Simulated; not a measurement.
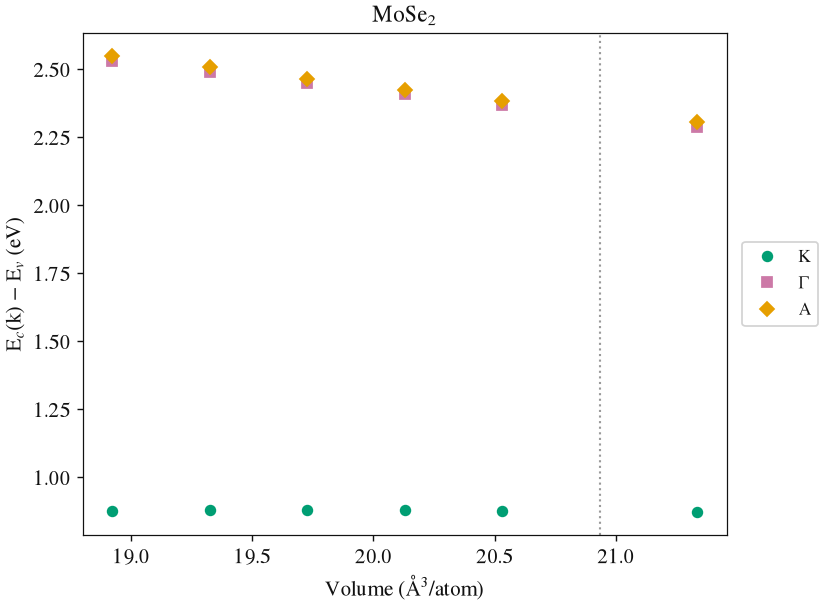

Lowest conduction level at each named k point, counted from the valence-band top at Γ. One run is left out (dotted line).

System: MoSe₂, space group P6_3/mmc, 6 atoms in the cell. The cell is scaled at fixed shape and fractional positions. At 20.13 Å³/atom, a = 3.288 Å, c = 12.900 Å (hexagonal axes). Method: PBEsol, all-electron LAPW, no spin polarisation, no spin-orbit coupling, 9×9×2 k mesh.

| volume | K (eV) | Γ (eV) | A (eV) |
| --- | --- | --- | --- |
| 18.92 Å³/atom | 0.88 | 2.53 | 2.55 |
| 19.32 Å³/atom | 0.88 | 2.49 | 2.51 |
| 19.73 Å³/atom | 0.88 | 2.45 | 2.46 |
| 20.13 Å³/atom | 0.88 | 2.41 | 2.42 |
| 20.53 Å³/atom | 0.88 | 2.37 | 2.38 |
| 21.34 Å³/atom | 0.87 | 2.29 | 2.30 |

> Fill in the row for 20.93 Å³/atom.

Fits through the other points against the logarithm of the volume give 0.87 eV at K, 2.33 eV at Γ and 2.34 eV at A (straight lines). The run itself gives 0.88, 2.33 and 2.34 eV, within 0.01 eV of the estimates.

> What are the deformation potentials dE/d ln V?

Straight lines against ln V have slopes of 0.0 eV at K, −2.0 eV at Γ and −2.0 eV at A.

The cell's inner coordinates are idealised or old. Spin-orbit coupling is left out, which matters for Mo and Se. LDA, GGA and most meta-GGA functionals understate gaps. This functional lacks dispersion, which binds the layers, so the pressure across them comes out too large. A mesh with an odd division misses points of the zone boundary, where a smaller gap can lie.

Timing: 7 timed runs behind this (PBEsol single point; inputs of 6 atoms) needed 17 to 31 s of wall time each (median 19 s), on 4 threads of Intel Xeon Platinum 8375C (Ice Lake). Launch command: `dft run input.yaml --threads 4 --pin off --max-ram 12288MiB --backend cpu --events-out ev --progress --plain --runs-dir out`. The hosts were shared, so the times are rough. The program was a development build.
